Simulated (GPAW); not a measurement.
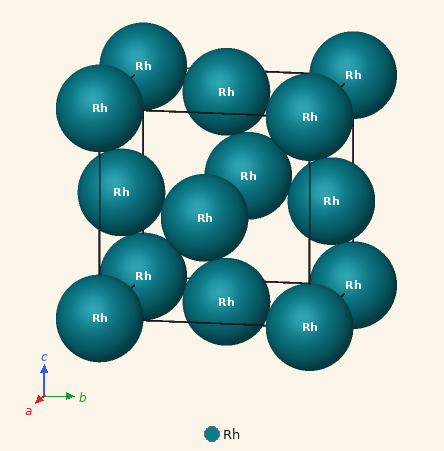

Rh, face-centred cubic (Cu type), space group Fm-3m (No. 225), a = 3.796 Å, b = 3.796 Å, c = 3.796 Å, α = 90.00°, β = 90.00°, γ = 90.00°. Structure drawing (spheres-only), viewed slightly off an axis. The parallelepiped is the conventional unit cell. This one geometry was run with four functionals. The cell is a measured structure from the Crystallography Open Database.

Alike in all runs: GPAW 26.7.0; potentials PAW data sets generated in the run's folder for this functional; cutoff 600 eV; k mesh 12 × 12 × 12 on the run's cell of 1 atom; occupations fermi-dirac, width 0.05 eV; no spin polarisation; no spin-orbit coupling. All runs are metallic. Three further levels, run on potentials with other valence shells, are left out.

| level | pressure (GPa) |
| --- | --- |
| LDA | -8.4 |
| PBE | ? |
| BLYP | 22.1 |
| PBEsol | -1.4 |

**What does PBE give?**

Pressure 9.3 GPa. That is between PBEsol and BLYP in pressure.

**Order the levels by the equilibrium volume that these pressures point to, smallest first.**

LDA (-8.4 GPa), PBEsol (-1.4 GPa), PBE (9.3 GPa), BLYP (22.1 GPa). A higher pressure at one volume points to a larger equilibrium volume, as long as the bulk moduli are alike; rows a few tenths of a GPa apart can't be told apart.

Wall times: BLYP band structure, 13 s; PBEsol band structure, 13 s; LDA band structure, 32 s; PBE band structure, 33 s. They ran on one thread of Arm Neoverse N1 or Arm Neoverse V2. This isn't a like-for-like benchmark. The hosts were shared, so the times are rough.
